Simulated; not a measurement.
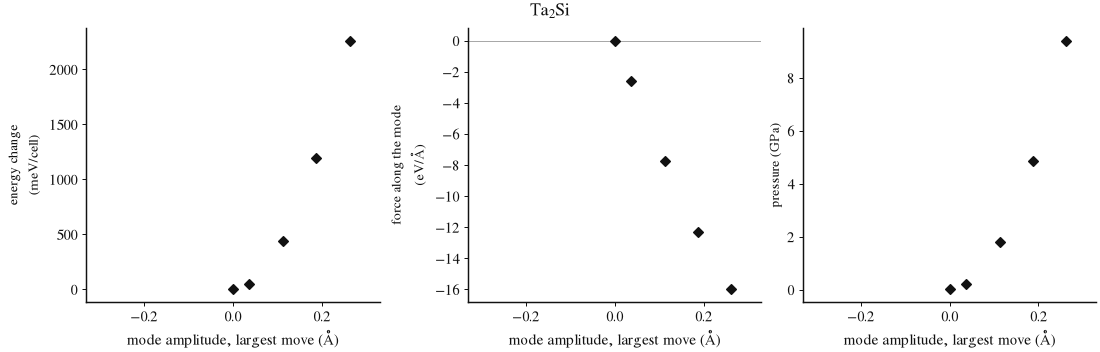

The plot gives the computed energy change, force along the mode and pressure against mode amplitude for Ta₂Si, space group I4/mcm (No. 140).

Structure:
```yaml
crystal:
  lattice:
    - [-3.08411, 3.08411, 2.52470]
    - [3.08411, -3.08411, 2.52470]
    - [3.08411, 3.08411, -2.52470]
  atoms:
    - { symbol: Ta, position: [0.66358, 0.83642, 0.50000] }
    - { symbol: Ta, position: [0.83642, 0.33642, 0.17283] }
    - { symbol: Ta, position: [0.33642, 0.16358, 0.50000] }
    - { symbol: Ta, position: [0.16358, 0.66358, 0.82717] }
    - { symbol: Si, position: [0.25000, 0.25000, 0.00000] }
    - { symbol: Si, position: [0.75000, 0.75000, 0.00000] }
```

Displacement pattern for amplitude 1 (x, y, z for each atom, in the order of the cell):
```
atom     x     y      z
 Ta1  0.00  0.00   1.00
 Ta2  0.00  0.00  -1.00
 Ta3  0.00  0.00   1.00
 Ta4  0.00  0.00  -1.00
 Si5  0.00  0.00   0.00
 Si6  0.00  0.00   0.00
```

How it was computed, with an electronic-structure code: a normal mode of the cell frozen into a crystal at growing amplitude, by plane-wave density functional theory with PAW datasets, free energies less that of the undisturbed cell, pressure positive in compression; scalar-relativistic. Level: r2SCAN, no spin polarisation.

wave cutoff 500 eV; k mesh 12×12×12; occupations Gaussian; smearing width 0.15 eV; k shift (0, 0, 0) (mesh steps); start relaxed.

The points at mode amplitude −0.225, −0.075, 0.15 and 0.3 follow from computed ones by symmetry.

The points at mode amplitude −0.3000 Å, −0.2250 Å, −0.1500 Å, −0.0750 Å, 0.0750 Å, 0.1500 Å, 0.2250 Å and 0.3000 Å are left out of the plot. What values does the calculation give there?

```json
{"mode amplitude, largest move (Å)": "-0.3000", "energy change (meV/cell)": "2891.6", "force along the mode (eV/Å)": "17.6", "pressure (GPa)": "12.2"}
{"mode amplitude, largest move (Å)": "-0.2250", "energy change (meV/cell)": "1694.1", "force along the mode (eV/Å)": "14.3", "pressure (GPa)": "7.0"}
{"mode amplitude, largest move (Å)": "-0.1500", "energy change (meV/cell)": "775.0", "force along the mode (eV/Å)": "10.1", "pressure (GPa)": "3.1"}
{"mode amplitude, largest move (Å)": "-0.0750", "energy change (meV/cell)": "196.7", "force along the mode (eV/Å)": "5.2", "pressure (GPa)": "0.8"}
{"mode amplitude, largest move (Å)": "0.0750", "energy change (meV/cell)": "196.7", "force along the mode (eV/Å)": "-5.2", "pressure (GPa)": "0.8"}
{"mode amplitude, largest move (Å)": "0.1500", "energy change (meV/cell)": "775.0", "force along the mode (eV/Å)": "-10.1", "pressure (GPa)": "3.1"}
{"mode amplitude, largest move (Å)": "0.2250", "energy change (meV/cell)": "1694.1", "force along the mode (eV/Å)": "-14.3", "pressure (GPa)": "7.0"}
{"mode amplitude, largest move (Å)": "0.3000", "energy change (meV/cell)": "2891.6", "force along the mode (eV/Å)": "-17.6", "pressure (GPa)": "12.2"}
```

Timing: 9 of the runs behind this (r2SCAN single point; inputs of 6 atoms) took 21 to 87 s of wall time each (median 32 s), on 1 to 2 threads of Arm Neoverse V1 or virtual AMD Turin (Zen 5). Launch command of the longest: `dft run input.yaml --threads 1 --pin off --max-ram 2560MiB --backend cpu --events-out ev --progress --plain --runs-dir out`. The hosts were shared, and the program was a development build.
